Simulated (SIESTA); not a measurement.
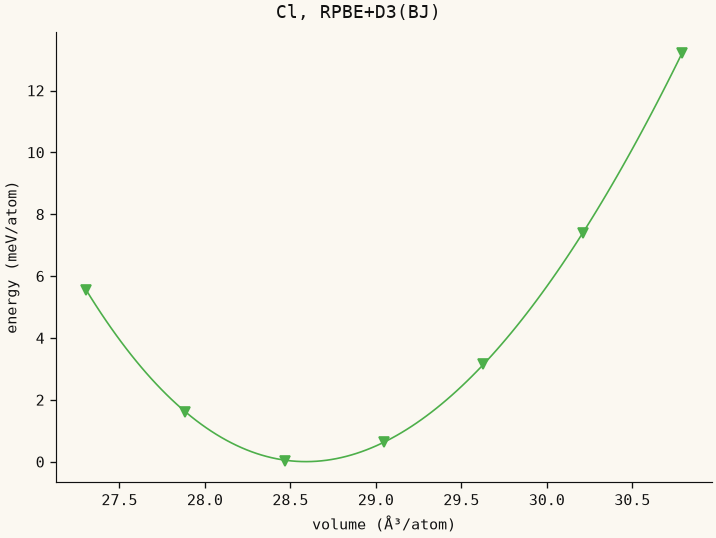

Plotted: energy against volume for Cl, space group Cmce (No. 64).

Cell as given: a = 3.867 Å, b = 3.867 Å, c = 8.210 Å, α = 90.00°, β = 90.00°, γ = 71.16°; 4 atoms.

Computed with SIESTA 5.4.2: DFT in numerical atomic orbitals with pseudopotentials, no spin polarisation; energies at scaled volumes of the given cell, shape and fractions fixed, counted from the fit's minimum, third-order Birch-Murnaghan fit. Level: RPBE with D3(BJ).

- k mesh: 7×7×4
- occupations: Fermi–Dirac
- smearing width: 0.05 eV
- potentials: PseudoDojo 0.4 standard, converted to PSML, two zetas on semicore shells
- program settings: basis DZP, mesh cutoff 800 Ry

How stiff is the solid, and where is its volume at rest?

Answer. A third-order Birch–Murnaghan fit gives V0 = 28.59 Å³/atom, B0 = 28.4 GPa and B′ = 4.2.

Caveats: mulliken charges mean little with such far-reaching orbitals; the atomic fractions, and in a volume scan the shape, are frozen while scaling, which makes layered, chain and framework solids too stiff.

The RPBE+D3(BJ) equation of state behind this (4 atoms in its input) took 2.7 min on one thread of Intel Xeon Platinum 8488C (Sapphire Rapids). The host was shared, so the time is rough.
